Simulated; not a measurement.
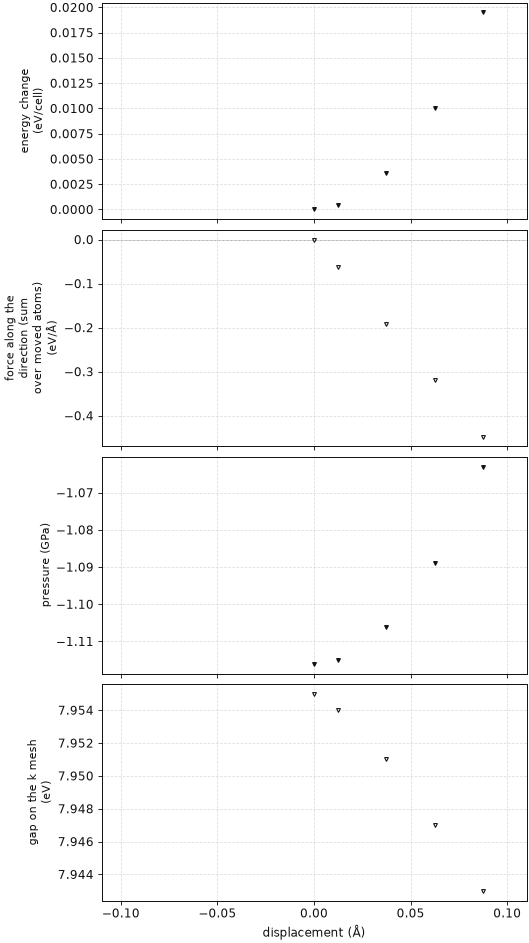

The figure shows the energy change, force along the direction (sum over moved atoms), pressure and gap on the k mesh against displacement for CaF₂, space group Fm-3m (No. 225).

Starting cell:
```xyz
12
Lattice="5.4625 0.0000 0.0000 0.0000 -5.4625 0.0000 0.0000 0.0000 -5.4625" Properties=species:S:1:pos:R:3 pbc="T T T"
Ca    0.0000   -2.7313   -2.7313
Ca    2.7313    0.0000   -2.7313
Ca    2.7313   -2.7313    0.0000
Ca    0.0000    0.0000    0.0000
F     1.3656   -1.3656   -1.3656
F     4.0969   -4.0969   -1.3656
F     4.0969   -1.3656   -4.0969
F     1.3656   -4.0969   -4.0969
F     4.0969   -4.0969   -4.0969
F     1.3656   -1.3656   -4.0969
F     1.3656   -4.0969   -1.3656
F     4.0969   -1.3656   -1.3656
```

How it was computed, with an electronic-structure code: one atom of a crystal moved along a line, all else fixed, by plane-wave density functional theory with PAW datasets, free energies less that of the undisturbed cell, pressure positive in compression; scalar-relativistic. Level: r2SCAN, no spin polarisation.

```csv
setting,value
wave cutoff,500 eV
k mesh,4×4×4
occupations,Gaussian
smearing width,0.05 eV
k shift,"(0, 0, 0) (mesh steps)"
start,as given
moved atom,5
direction,"(0, 0, 1) (Cartesian unit vector)"
```

The points at displacement −0.075, −0.025, 0.05 and 0.1 follow from computed ones by symmetry.

The points at displacement −0.1000 Å, −0.0750 Å, −0.0500 Å, −0.0250 Å, 0.0250 Å, 0.0500 Å, 0.0750 Å and 0.1000 Å are left out of the plot. What values does the calculation give there?

```
displacement (Å)  energy change (eV/cell)  force along the direction (sum over moved atoms) (eV/Å)  pressure (GPa)  gap on the k mesh (eV)
         -0.1000                   0.0255                                                     0.51          -1.046                   7.940
         -0.0750                   0.0143                                                     0.38          -1.077                   7.945
         -0.0500                   0.0064                                                     0.26          -1.099                   7.949
         -0.0250                   0.0016                                                     0.13          -1.112                   7.952
          0.0250                   0.0016                                                    -0.13          -1.112                   7.952
          0.0500                   0.0064                                                    -0.26          -1.099                   7.949
          0.0750                   0.0143                                                    -0.38          -1.077                   7.945
          0.1000                   0.0255                                                    -0.51          -1.046                   7.940
```

Keep in mind: reference crystal is not relaxed.

Timing: 9 of the runs behind this (r2SCAN single point; inputs of 12 atoms) needed 10 to 20 s of wall time each (median 20 s), on 2 threads of Arm Neoverse V1 or Arm Neoverse V2. Launch command: `dft run input.yaml --threads 2 --pin off --max-ram 5120MiB --backend cpu --events-out ev --progress --plain --runs-dir out`. The hosts were shared, so the times are rough. The program was a development build.
